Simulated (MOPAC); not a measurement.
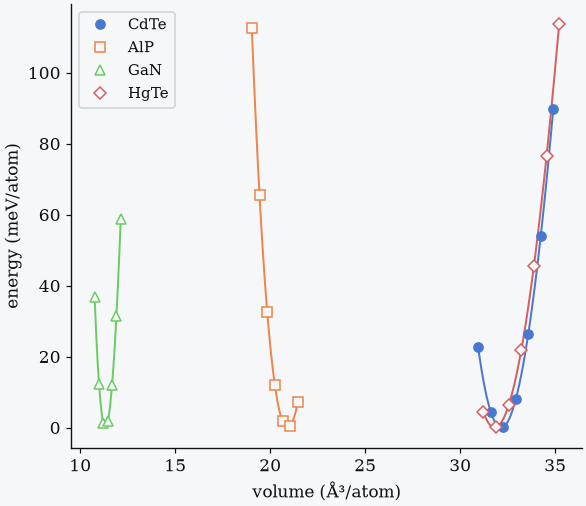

The figure shows the energy against volume, with one curve for each compound, for AlP, CdTe, GaN and HgTe (all in space group F-43m (No. 216)).

Calculation (MOPAC 23.2.5): tight-binding or semiempirical theory, no spin polarisation; energies at scaled volumes of the given cell, shape and fractions fixed, counted from the fit's minimum, third-order Birch-Murnaghan fit. Level: PM7.

k mesh 1×1×1; potentials the method's own minimal valence basis.

Give the values behind the plot as a table.

CdTe:
| volume (Å³/atom) | energy (meV/atom) |
| --- | --- |
| 30.95 | 22.59 |
| 31.61 | 4.49 |
| 32.26 | 0.18 |
| 32.92 | 7.91 |
| 33.58 | 26.26 |
| 34.24 | 53.98 |
| 34.90 | 89.71 |

AlP:
| volume (Å³/atom) | energy (meV/atom) |
| --- | --- |
| 19.03 | 112 |
| 19.44 | 66 |
| 19.84 | 33 |
| 20.25 | 12 |
| 20.65 | 2 |
| 21.06 | 0 |
| 21.46 | 7 |

GaN:
| volume (Å³/atom) | energy (meV/atom) |
| --- | --- |
| 10.76 | 36.78 |
| 10.99 | 12.19 |
| 11.21 | 1.19 |
| 11.44 | 1.77 |
| 11.67 | 12.01 |
| 11.90 | 31.29 |
| 12.13 | 58.80 |

HgTe:
| volume (Å³/atom) | energy (meV/atom) |
| --- | --- |
| 31.22 | 4 |
| 31.89 | 0 |
| 32.55 | 6 |
| 33.22 | 22 |
| 33.88 | 46 |
| 34.54 | 76 |
| 35.21 | 114 |

Note: gamma point supercell; spin-orbit coupling left out, heavy elements (HgTe).

Timing: 32 timed runs behind this took 1.5 to 94 s of wall time each (median 2.6 s), on one thread of various Arm Neoverse and Intel Xeon processors. Launch command of the longest: `mopac AlP.mop`. The hosts were shared with other jobs, which can slow a run.
